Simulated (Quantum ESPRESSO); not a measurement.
# Pb (Fd-3m) in Quantum ESPRESSO: single point with PBE

Aim: the single point of Pb with PBE.

Program: Quantum ESPRESSO 7.5. These are calculated values, not measurements. Logs are shortened: lines on timing, memory, paths and dates and some standing lists are left out, and cuts for length are marked.

## Step 1: The crystal as given

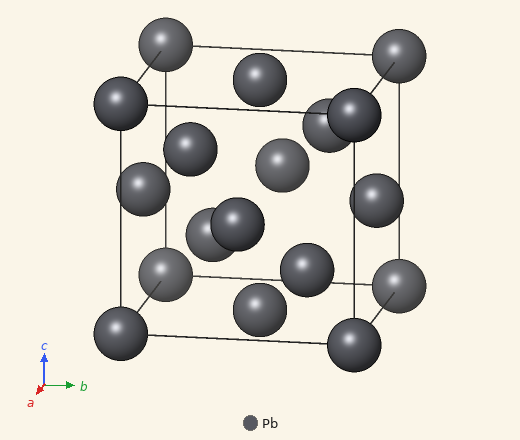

The structure, seen slightly off an axis (lead dark grey).

This isn't the form of Pb at room conditions, which is fcc.

## Step 2: Single point, PBE

Contents of run.py:

```python
import numpy as np
from ase.calculators.espresso import Espresso, EspressoProfile
from ase import Atoms

atoms = Atoms(['Pb', 'Pb'],
              cell=[[0.0, 3.4390000555, 3.4390000555], [3.4390000555, 0.0, 3.4390000555], [3.4390000555, 3.4390000555, 0.0]],
              scaled_positions=[[0.25, 0.25, 0.25], [0.0, 0.0, 0.0]],
              pbc=True)

input_data = {
    'control': {'calculation': 'scf', 'prefix': 'pwscf', 'outdir': './tmp', 'tprnfor': True, 'tstress': True, 'disk_io': 'nowf'},
    'system': {'ecutwfc': 55.0, 'ecutrho': 440.0, 'nbnd': 21, 'occupations': 'smearing', 'smearing': 'fd', 'degauss': 0.00367493},
    'electrons': {'conv_thr': 4e-10, 'electron_maxstep': 120, 'mixing_beta': 0.5},
}
pseudopotentials = {'Pb': 'Pb.pbe-dn-kjpaw_psl.0.2.2.UPF'}
profile = EspressoProfile(command='pw.x', pseudo_dir='pseudo')
dft = Espresso(profile=profile, input_data=input_data, pseudopotentials=pseudopotentials, kpts=(7, 7, 7), koffset=(0, 0, 0))
atoms.calc = dft

print(f'energy {atoms.get_potential_energy():.8f} eV')
print('forces (eV/A)')
print(np.round(atoms.get_forces(), 6))
print('stress (eV/A^3, Voigt)')
print(np.round(atoms.get_stress(), 8))
print(f'Fermi level {dft.get_fermi_level():.4f} eV')
```

Potentials or basis: SSSP 1.3 efficiency PBE.

Command:

```bash
$ OMP_NUM_THREADS=1 python run.py
```

The log of the run:

```text
energy -23688.47203291 eV
forces (eV/A)
[[0. 0. 0.]
 [0. 0. 0.]]
stress (eV/A^3, Voigt)
[-0.01428929 -0.01428929 -0.01428929  0.         -0.          0.        ]
Fermi level 7.3059 eV
```

espresso.pwi:

```text
&CONTROL
   calculation      = 'scf'
   tstress          = .true.
   tprnfor          = .true.
   outdir           = './tmp'
   prefix           = 'pwscf'
   disk_io          = 'nowf'
   pseudo_dir       = 'pseudo'
/
&SYSTEM
   nbnd             = 21
   ecutwfc          = 55.0
   ecutrho          = 440.0
   occupations      = 'smearing'
   degauss          = 0.00367493
   smearing         = 'fd'
   ntyp             = 1
   nat              = 2
   ibrav            = 0
/
&ELECTRONS
   electron_maxstep = 120
   conv_thr         = 4e-10
   mixing_beta      = 0.5
/
&IONS
/
&CELL
/
&FCP
/
&RISM
/
ATOMIC_SPECIES
Pb 207.2 Pb.pbe-dn-kjpaw_psl.0.2.2.UPF

K_POINTS automatic
7 7 7  0 0 0

CELL_PARAMETERS angstrom
0.00000000000000 3.43900005550000 3.43900005550000
3.43900005550000 0.00000000000000 3.43900005550000
3.43900005550000 3.43900005550000 0.00000000000000

ATOMIC_POSITIONS angstrom
Pb 1.7195000278 1.7195000278 1.7195000278  
Pb 0.0000000000 0.0000000000 0.0000000000
```

espresso.pwo:

```text
This program is part of the open-source Quantum ESPRESSO suite
     for quantum simulation of materials; please cite
         "P. Giannozzi et al., J. Phys.:Condens. Matter 21 395502 (2009);
         "P. Giannozzi et al., J. Phys.:Condens. Matter 29 465901 (2017);
         "P. Giannozzi et al., J. Chem. Phys. 152 154105 (2020);
     in publications or presentations arising from this work. More details at

Warning: card &CELL ignored
Warning: card &FCP ignored
Warning: card &RISM ignored

     file Pb.pbe-dn-kjpaw_psl.0.2.2.UPF: wavefunction(s)  6S renormalized
     Message from routine setup:
     using ibrav=0 with symmetry is DISCOURAGED, use correct ibrav instead

     G-vector sticks info
     --------------------
     sticks:   dense  smooth     PW     G-vecs:    dense   smooth      PW
     Sum        2563    1285    367                85515    30395    4693

     Using Slab Decomposition

     bravais-lattice index     =            0
     lattice parameter (alat)  =       9.1906  a.u.
     unit-cell volume          =     548.9378 (a.u.)^3
     number of atoms/cell      =            2
     number of atomic types    =            1
     number of electrons       =        28.00
     number of Kohn-Sham states=           21
     kinetic-energy cutoff     =      55.0000  Ry
     charge density cutoff     =     440.0000  Ry
     scf convergence threshold =      4.0E-10
     mixing beta               =       0.5000
     number of iterations used =            8  plain     mixing
     Exchange-correlation= SLA  PW   PBX  PBC
                           (   1   4   3   4   0   0   0)

     celldm(1)=   9.190646  celldm(2)=   0.000000  celldm(3)=   0.000000
     celldm(4)=   0.000000  celldm(5)=   0.000000  celldm(6)=   0.000000

     crystal axes: (cart. coord. in units of alat)
               a(1) = (   0.000000   0.707107   0.707107 )
               a(2) = (   0.707107   0.000000   0.707107 )
               a(3) = (   0.707107   0.707107   0.000000 )

     reciprocal axes: (cart. coord. in units 2 pi/alat)
               b(1) = ( -0.707107  0.707107  0.707107 )
               b(2) = (  0.707107 -0.707107  0.707107 )
               b(3) = (  0.707107  0.707107 -0.707107 )

     PseudoPot. # 1 for Pb read from file:
     Pb.pbe-dn-kjpaw_psl.0.2.2.UPF
     Pseudo is Projector augmented-wave + core cor, Zval = 14.0
     Generated using "atomic" code by A. Dal Corso  v.5.0.99 svn rev. 10869
     Shape of augmentation charge: PSQ
     Using radial grid of 1281 points,  6 beta functions with:
                l(1) =   0
                l(2) =   0
                l(3) =   1
                l(4) =   1
                l(5) =   2
                l(6) =   2
     Q(r) pseudized with 0 coefficients

     atomic species   valence    mass     pseudopotential
     Pb               14.00   207.20000     Pb( 1.00)

     48 Sym. Ops., with inversion, found (24 have fractional translation)

   Cartesian axes

     site n.     atom                  positions (alat units)
         1        Pb     tau(   1) = (   0.3535534   0.3535534   0.3535534  )
         2        Pb     tau(   2) = (   0.0000000   0.0000000   0.0000000  )

     number of k points=    20  Fermi-Dirac smearing, width (Ry)=  0.0037
                       cart. coord. in units 2pi/alat
        k(    1) = (   0.0000000   0.0000000   0.0000000), wk =   0.0058309
        k(    2) = (   0.1010153   0.1010153  -0.1010153), wk =   0.0466472
        k(    3) = (   0.2020305   0.2020305  -0.2020305), wk =   0.0466472
        k(    4) = (   0.3030458   0.3030458  -0.3030458), wk =   0.0466472
        k(    5) = (   0.2020305  -0.0000000   0.0000000), wk =   0.0349854
        k(    6) = (   0.3030458   0.1010153  -0.1010153), wk =   0.1399417
[... 12 lines left out ...]
        k(   19) = (  -0.1010153  -0.5050763   0.7071068), wk =   0.1399417
        k(   20) = (   0.0000000  -0.4040610   0.6060915), wk =   0.1399417

     Dense  grid:    85515 G-vectors     FFT dimensions: (  64,  64,  64)

     Smooth grid:    30395 G-vectors     FFT dimensions: (  48,  48,  48)

     Initial potential from superposition of free atoms

     starting charge      27.9953, renormalised to      28.0000
     Starting wfcs are   18 randomized atomic wfcs +    3 random wfcs

     Self-consistent Calculation

     iteration #  1     ecut=    55.00 Ry     beta= 0.50
     Davidson diagonalization with overlap
     ethr =  1.00E-02,  avg # of iterations =  6.2

     Threshold (ethr) on eigenvalues was too large:
     Diagonalizing with lowered threshold

     Davidson diagonalization with overlap
     ethr =  4.03E-05,  avg # of iterations =  8.7

     total energy              =   -1741.06985726 Ry
     estimated scf accuracy    <       0.01394632 Ry
[... 5 lines left out ...]
     total energy              =   -1741.07009109 Ry
     estimated scf accuracy    <       0.00275021 Ry

     iteration #  3     ecut=    55.00 Ry     beta= 0.50
     Davidson diagonalization with overlap
     c_bands:  1 eigenvalues not converged
     ethr =  9.82E-06,  avg # of iterations =  6.1

     total energy              =   -1741.07060866 Ry
     estimated scf accuracy    <       0.00030275 Ry

     iteration #  4     ecut=    55.00 Ry     beta= 0.50
     Davidson diagonalization with overlap
     ethr =  1.08E-06,  avg # of iterations =  6.3
[... 39 lines left out ...]
     iteration # 10     ecut=    55.00 Ry     beta= 0.50
     Davidson diagonalization with overlap
     ethr =  1.68E-12,  avg # of iterations =  1.3

     End of self-consistent calculation

          k = 0.0000 0.0000 0.0000 (  3767 PWs)   bands (ev):

    -9.9025  -9.9025  -9.9025  -9.8266  -9.8266  -9.3964  -9.3964  -9.3964
    -9.3727  -9.3727  -3.8389   3.3753   7.7035   7.7035   7.7035   9.7217
     9.7217   9.7217  11.4605  15.3891  15.3892

          k = 0.1010 0.1010-0.1010 (  3771 PWs)   bands (ev):
[... 13 lines left out ...]
    -9.9500  -9.9500  -9.8776  -9.7448  -9.7448  -9.4710  -9.4710  -9.4557
    -9.3133  -9.3133  -2.6090   0.3818   6.3884   6.5947   6.5947  10.8284
    10.8284  12.8560  13.6838  15.4949  15.4949

          k = 0.2020-0.0000 0.0000 (  3767 PWs)   bands (ev):

    -9.9186  -9.9169  -9.9169  -9.8038  -9.7706  -9.4856  -9.3948  -9.3734
    -9.3734  -9.3400  -3.6061   2.6025   6.9126   6.9126   8.3448   8.9571
    10.7850  10.7850  12.8139  13.4594  15.8646

          k = 0.3030 0.1010-0.1010 (  3756 PWs)   bands (ev):
[... 25 lines left out ...]
    -9.9450  -9.9338  -9.8861  -9.7833  -9.7557  -9.4768  -9.4573  -9.3921
    -9.3491  -9.3140  -3.3856   1.9969   6.1296   7.2718   7.7971  10.1078
    10.2663  11.3311  13.6492  13.9145  14.2832

          k = 0.4041-0.0000 0.0000 (  3799 PWs)   bands (ev):

    -9.9462  -9.9462  -9.9090  -9.7401  -9.6649  -9.6167  -9.4570  -9.3617
    -9.3247  -9.3247  -2.9256   1.0981   5.9409   5.9409   8.2403   8.8421
    12.5360  12.5360  13.0151  15.1716  16.4932

          k = 0.5051 0.1010-0.1010 (  3790 PWs)   bands (ev):
[... 7 lines left out ...]
    -9.9998  -9.9687  -9.8123  -9.6594  -9.6530  -9.6266  -9.5479  -9.4797
    -9.2863  -9.2547  -1.8839  -0.4187   4.6309   5.8162   8.3279  10.6451
    12.0414  12.6218  14.1269  15.5646  16.3512

          k = 0.0000-0.4041 0.4041 (  3777 PWs)   bands (ev):

    -9.9947  -9.9700  -9.8095  -9.7103  -9.6638  -9.5554  -9.5538  -9.4837
    -9.2846  -9.2634  -2.2565   0.0483   4.6188   6.2364   8.3132  11.4480
    11.5887  11.8153  13.9656  14.3922  16.6557

          k = 0.6061-0.0000 0.0000 (  3796 PWs)   bands (ev):

    -9.9670  -9.9670  -9.8507  -9.7476  -9.6485  -9.5474  -9.5462  -9.4373
    -9.2879  -9.2879  -1.8496  -0.4647   5.4018   5.4018   8.0597   8.3886
    14.1565  14.1565  14.5264  16.3540  17.4467

          k =-0.0000-0.6061 0.6061 (  3812 PWs)   bands (ev):

    -9.9877  -9.9706  -9.8024  -9.7566  -9.6059  -9.5932  -9.5340  -9.4895
    -9.2821  -9.2652  -1.3133  -1.0488   4.9236   5.4435   8.2189   9.0584
    13.4205  13.9362  14.7057  16.4352  16.6057

          k = 0.4041 0.2020 0.0000 (  3788 PWs)   bands (ev):

    -9.9656  -9.9647  -9.8581  -9.7384  -9.6781  -9.5867  -9.4668  -9.4366
    -9.3011  -9.2944  -2.7481   0.7736   5.2739   6.1634   8.7548   9.4584
    11.4225  12.2457  14.1989  15.0606  15.8246

          k =-0.2020-0.4041 0.6061 (  3788 PWs)   bands (ev):
[... 7 lines left out ...]
    -9.9855  -9.9827  -9.8026  -9.7066  -9.6527  -9.5776  -9.5524  -9.4869
    -9.2717  -9.2690  -1.7641  -0.5445   4.9528   5.2626   9.1230   9.1245
    12.0886  13.4019  15.3410  15.7081  17.0687

          k = 0.0000-0.4041 0.6061 (  3783 PWs)   bands (ev):

   -10.0013  -9.9840  -9.7701  -9.6765  -9.6394  -9.5956  -9.5847  -9.5148
    -9.2694  -9.2516  -1.5575  -0.7664   4.6176   5.3207   9.1614  10.6008
    11.7291  12.0171  14.7848  15.8873  17.0551

     the Fermi energy is     7.3059 ev

!    total energy              =   -1741.07073348 Ry
     total all-electron energy =    -83528.127665 Ry
     estimated scf accuracy    <          2.8E-10 Ry
     smearing contrib. (-TS)   =      -0.00044763 Ry
     internal energy E=F+TS    =   -1741.07028585 Ry

     The total energy is F=E-TS. E is the sum of the following terms:
     one-electron contribution =    -107.42180870 Ry
     hartree contribution      =      74.40715104 Ry
     xc contribution           =     -88.70982720 Ry
     ewald contribution        =    -162.46346638 Ry
     one-center paw contrib.   =   -1456.88233462 Ry

     convergence has been achieved in  10 iterations

     Forces acting on atoms (cartesian axes, Ry/au):

     atom    1 type  1   force =     0.00000000    0.00000000    0.00000000
     atom    2 type  1   force =     0.00000000    0.00000000    0.00000000

     Total force =     0.000000     Total SCF correction =     0.000000

     Computing stress (Cartesian axis) and pressure

          total   stress  (Ry/bohr**3)                   (kbar)     P=       22.89
   0.00015563  -0.00000000   0.00000000           22.89       -0.00        0.00
   0.00000000   0.00015563  -0.00000000            0.00       22.89       -0.00
  -0.00000000   0.00000000   0.00015563           -0.00        0.00       22.89

=------------------------------------------------------------------------------=
   JOB DONE.
=------------------------------------------------------------------------------=
```

Wall time 68 s (1 thread of Arm Neoverse V1, shared host); peak memory 0.35 GiB.

Results:

| Property | Result |
| --- | --- |
| Free energy | -23688.4741 eV |
| Pressure | 2.3 GPa |
| Band gap on the k mesh | none (metal or under the smearing width) |

The run has no spin-orbit coupling, so splittings on Pb are missing.

## Step 3: For comparison

An earlier run on the cell as given: functional PBE; potentials or basis SSSP 1.3 efficiency PBE; cutoff 748 eV; density cutoff 5987 eV; k mesh 7 × 7 × 7; occupations fermi-dirac, width 0.05 eV; no spin polarisation.

- Pressure: 2.3 GPa
- Band gap on the k mesh: none (metal or under the smearing width)
